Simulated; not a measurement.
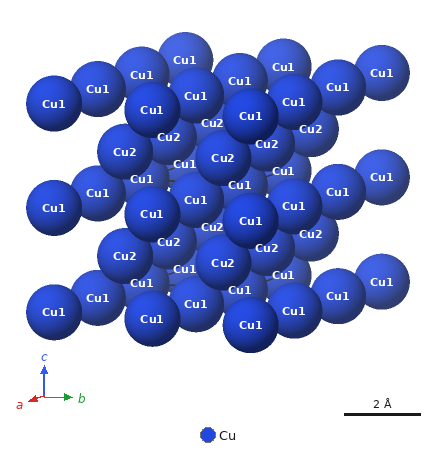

This is the input geometry for a relaxation of a crystal of Cu (set up in I4/mmm). Style: spheres-only. Shown: the cell of the calculation, repeated 3 × 2 × 2 with one cell outlined, slightly off an axis.

Case: biaxial strain in the a-b plane of -3.0 %; c and atoms relaxed.

All numbers below come from an electronic-structure code, DFT PBE, scalar-relativistic, plane waves, PAW.

Input
```yaml
crystal:
  lattice:
    - [2.86252999, 0.0, 0.0]
    - [0.0, 2.86252999, 0.0]
    - [0.0, 0.0, 2.8087747864]
  atoms:
    - { symbol: Cu, position: [0.0, 0.0, 0.0] }
    - { symbol: Cu, position: [0.5, 0.5, 0.5] }
basis:
  ecutwfc: 420
kpoints:
  mp_grid: { grid: [14, 14, 16] }
hamiltonian:
  xc: pbe
scf:
  occupations: { method: gaussian, width: 0.1 }
output:
  forces: true
  stress: true
  eigenvalues: true
relax:
  adjacent_minimum: "off"
  f_tol: 0.008
  max_steps: 40
  cell: { stress_tol: 0.05, fix: [a, b, gamma] }
```

Q: Predict the outcome.

A: No atom moves by more than 0.005 Å relative to the cell. The drawn cell changes as follows: a = b unchanged at 2.863 Å, c 2.809 → 2.927 Å (+4.2 %); the volume changes by +4.2 %. Among the contacts that change: Cu1–Cu2 2.464 → 2.498 Å. The space group, which depends on the tolerance, stays I4/mmm (No. 139). After 4 accepted moves (5 points after the start) the energy has fallen by 18.5 meV per cell of the calculation. All forces vanish by symmetry, so only the cell relaxes. The pressure goes from 6.55 to 0.16 GPa. At 1 point the geometry stayed and the basis and grid were re-selected for the new cell (energy shift of 0.7 meV per cell of the calculation at most each time). The run took roughly 40 core-seconds on a shared host.

The end point in the same view:

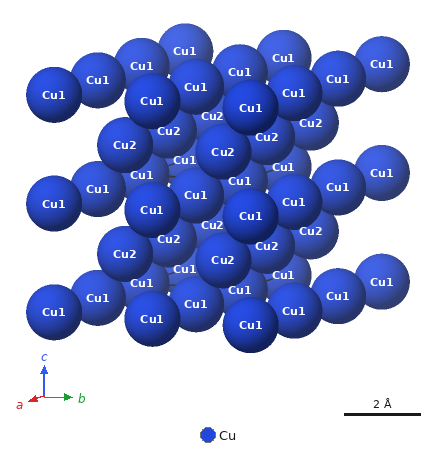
